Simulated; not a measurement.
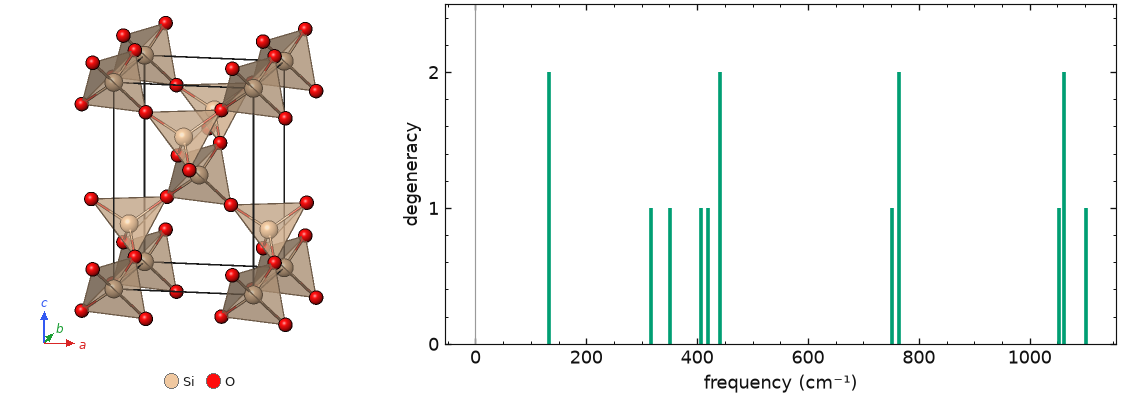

The plot gives the computed zone-centre optical phonon frequencies (the three acoustic modes are left out) for SiO₂, space group I-42d (No. 122). The conventional cell is drawn beside the plot.

Structure:
```yaml
crystal:
  lattice:
    - [-2.49162, 2.49162, 3.66830]
    - [2.49162, -2.49162, 3.66830]
    - [2.49162, 2.49162, -3.66830]
  atoms:
    - { symbol: Si, position: [0.00000, 0.00000, 0.00000] }
    - { symbol: Si, position: [0.75000, 0.25000, 0.50000] }
    - { symbol: O, position: [0.97117, 0.62500, 0.84617] }
    - { symbol: O, position: [0.37500, 0.22117, 0.34617] }
    - { symbol: O, position: [0.77883, 0.12500, 0.15383] }
    - { symbol: O, position: [0.87500, 0.02883, 0.65383] }
```

Calculation: harmonic phonon frequencies at the zone centre with atoms at rest in the given cell, without the long-range term of polar modes, the three translations left out, imaginary frequencies are negative; plane waves with PAW datasets, Γ-centred k mesh. Level: PBEsol, no spin polarisation.

```json
{"setting": "wave cutoff", "value": "420 eV"}
{"setting": "k mesh", "value": "8×8×8"}
{"setting": "occupations", "value": "fixed"}
{"setting": "pressure", "value": "0 GPa"}
{"setting": "phonon method", "value": "linear response"}
```

### Is the structure dynamically stable by these modes?

No frequency is imaginary, so the structure is stable to these displacements (zone-boundary modes weren't tested here).

### What is the highest frequency?

The highest mode lies at 1101.4 cm⁻¹ (without the field of polar modes).

The computed values:

| frequency (cm⁻¹) |
| --- |
| 131.9 |
| 131.9 |
| 316.0 |
| 351.9 |
| 407.2 |
| 418.9 |
| 440.6 |
| 440.6 |
| 750.9 |
| 764.8 |
| 764.8 |
| 1052.6 |
| 1062.4 |
| 1062.4 |
| 1101.4 |

The PBEsol phonon run behind this took 4.2 min of wall time on 2 threads of Intel Xeon Platinum 8259CL (Skylake/Cascade Lake), with a peak memory of 2.2 GiB. Launch command: `dft run input.yaml --threads 2 --pin off --max-ram 6144MiB --backend cpu --events-out ev --progress --plain --runs-dir out`. The host was shared, and the program was a development build.
